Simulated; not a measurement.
MnTlCl3. A set of calculations on one system.

Space group Pm-3m; spin-polarised. Net moment 5.0 μB in the 5-atom cell of the calculation; not all magnetic orders were tried. The cell comes from a database of computed structures, not from a measurement.

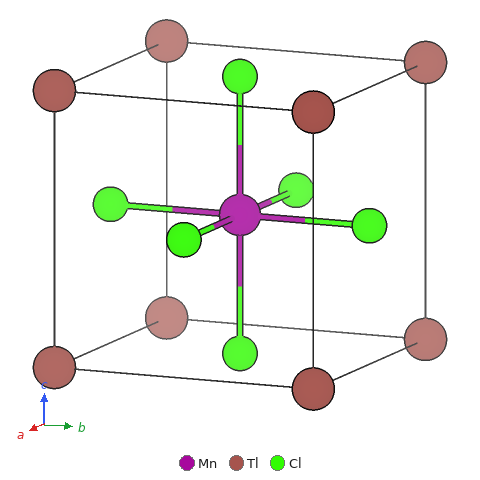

The conventional cell.

Input

```
crystal:
  lattice:
    - [5.069273, 0.0, 0.0]
    - [0.0, 5.069273, 0.0]
    - [0.0, 0.0, 5.069273]
  atoms:
    - { symbol: Mn, position: [0.5, 0.5, 0.5], spin: 4.0 }
    - { symbol: Tl, position: [0.0, 0.0, 0.0] }
    - { symbol: Cl, position: [0.0, 0.5, 0.5] }
    - { symbol: Cl, position: [0.5, 0.5, 0.0] }
    - { symbol: Cl, position: [0.5, 0.0, 0.5] }
magnetization:
  spin_polarized: true
basis:
  ecutwfc: 420
  fft_grid_basis: typed
kpoints:
  mp_grid: { grid: [6, 6, 6] }
hamiltonian:
  xc: pbe
  pseudopotentials: { kind: paw }
scf:
  occupations: { method: gaussian, width: 0.05 }
output:
  forces: true
  stress: true
  eigenvalues: true
  bader: true
  write_density: true
  volumetric_format: npy
  populations: true
  elf: true
```

Launched as:

```sh
dft run input.yaml --threads 2 --pin off --max-ram 4096MiB --backend cpu --events-out ev --progress --plain --runs-dir out
```

The picture shows the conventional cell (a = 5.07 Å, b = 5.07 Å, c = 5.07 Å, α = 90.00°, β = 90.00°, γ = 90.00°).

These are results of DFT PBE, scalar-relativistic, plane waves, PAW, not measurements.

Core electrons are frozen (PAW), so the maps are meaningful between the atoms, not at the nuclei.

### 1. Bonding charge

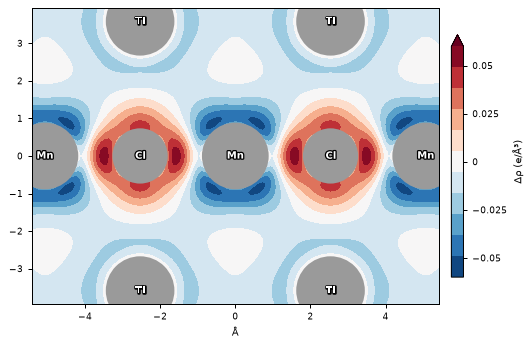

*Deformation density (self-consistent density less superposed neutral spherical atoms): a map on the (101̄) plane of the conventional cell, with grey discs over the atomic cores. Cores are masked to 0.9 Å (Mn), 0.9 Å (Tl) and 0.7 Å (Cl).*

**Where does charge go when the atoms form this crystal?**

Cl–Mn (2.53 Å): Δρ is +0.02 e/Å³ at the midpoint. Over the whole cell, outside the masked cores, the largest gain, 0.05 e/Å³, lies 0.9 Å from a chlorine nucleus, and the largest loss, 0.05 e/Å³, lies 1.1 Å from a manganese nucleus. In all about 0.18 e an atom is rearranged against the free atoms. Bader charges: Mn +1.37, Tl +0.80 and Cl −0.72 e.

### 2. Taking out a sublattice

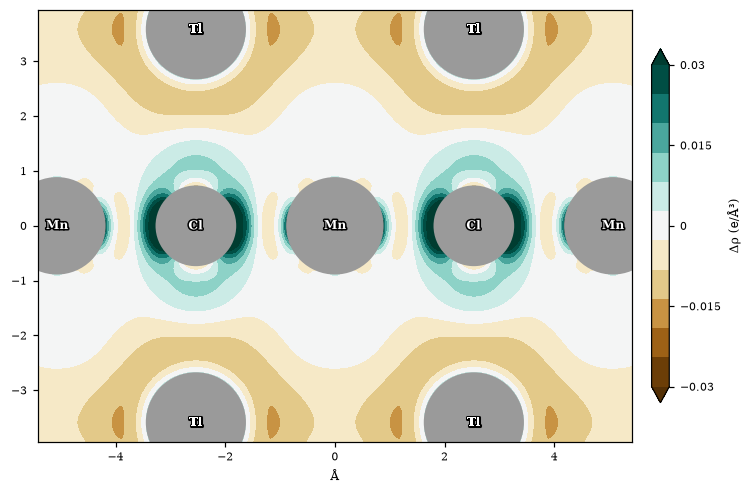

Density of the crystal less the densities of its Tl sublattice and of the rest (Mn and Cl), each computed alone with the atoms in place (the rest with spin, the Tl sublattice without): a map on the (101) plane of the conventional cell, with grey discs over the atomic cores. Cores are masked to 0.9 Å (Mn), 0.9 Å (Tl) and 0.7 Å (Cl).

**How does charge move when the Tl sublattice is put in?**

Over the whole cell, outside the masked cores, the largest gain lies at the edge of the masked core of Cl, and the largest loss, 0.014 e/Å³, lies 1.4 Å from a thallium nucleus.
- About 0.4 e is rearranged for each Tl atom.
- By Bader's partition Tl carries +0.80 e, so it gives electrons to the rest.

**What is E(crystal) − E(Tl sublattice) − E(rest) for each Tl atom?**

E(crystal) − E(Tl sublattice) − E(rest) is −3.8 eV for each Tl atom (negative: bound). The references are the frozen sublattices, not the elements, so this isn't a formation energy. A moment in a sublattice run without spin would make it less negative.

### 3. Moving an atom

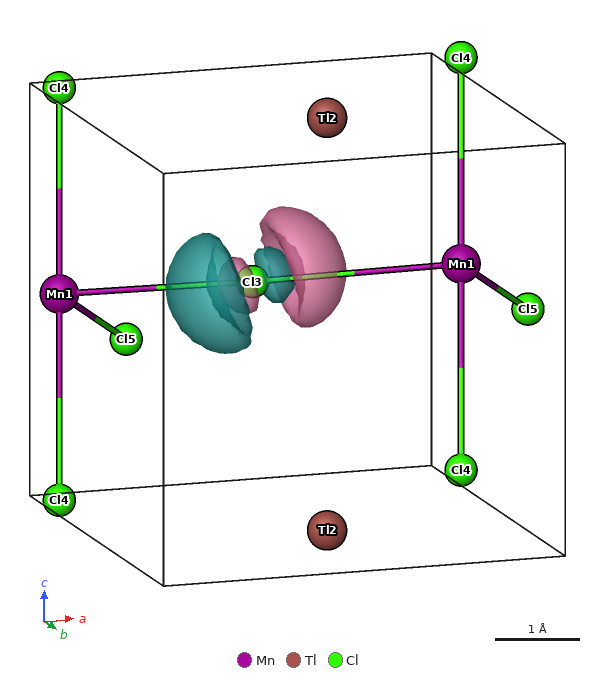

MnTlCl3: one atom of the 5-atom cell (and its periodic copies) was moved a little. Density after less density before, teal at +0.15 and pink at −0.15 e/Å³, seen at an oblique angle; cell a = 5.07 Å, b = 5.07 Å, c = 5.07 Å, α = 90.00°, β = 90.00°, γ = 90.00°. The lobes lie largely inside the PAW sphere, where the density is a smoothed one.

**Find the displaced atom and its direction.**

Cl3 moved towards the teal lobe, to the left in the picture. In the run the shift was 0.10 Å along [−2 −1 −1] in the axes of the cell drawn.

**What restoring force does the calculation give for this move?**

The force on it changes by 0.34 eV/Å along the move, against it: a stiffness of about 3.4 eV/Å² for this sublattice shift.

### 4. Change of volume

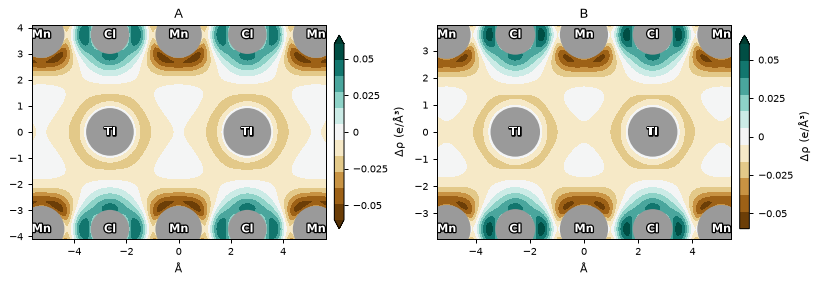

MnTlCl3: deformation density on the (011) plane of the conventional cell at two volumes, with the same fractional coordinates and one colour scale. Grey discs cover the cores.

**How do the two volumes compare, and how does the bonding charge respond?**

A is the larger cell: A has 112 % of the volume of B. From B to A, Cl–Mn goes from 2.53 to 2.63 Å, and Δρ at its midpoint from +0.02 to +0.018 e/Å³. The pressure is 0.0 GPa in B and −3.0 GPa in A. Bader charges in B: Mn +1.37, Tl +0.80 and Cl −0.72 e; in A: Mn +1.38, Tl +0.82 and Cl −0.73 e. The rearranged charge is 0.18 e an atom in B and 0.20 e in A. The net moment is 5.00 μB a cell in B and 5.00 μB in A.

### 5. Putting it together

Charge passes from Mn (Pauling electronegativity 1.55, the largest loss an atom) to Cl (3.16, the largest gain), the direction that the scale predicts; the Bader charges fall short of whole formal charges, as they usually do. The two pressures give a mean stiffness −ΔP/Δln V of about 26 GPa over this range, with the atoms held at their fractional positions.

Run times: 5 timed runs behind this needed 3.2 s to 2.6 min of wall time each (median 35 s), on 2 threads of Arm Neoverse N1. The hosts were shared, and the program was a development build.
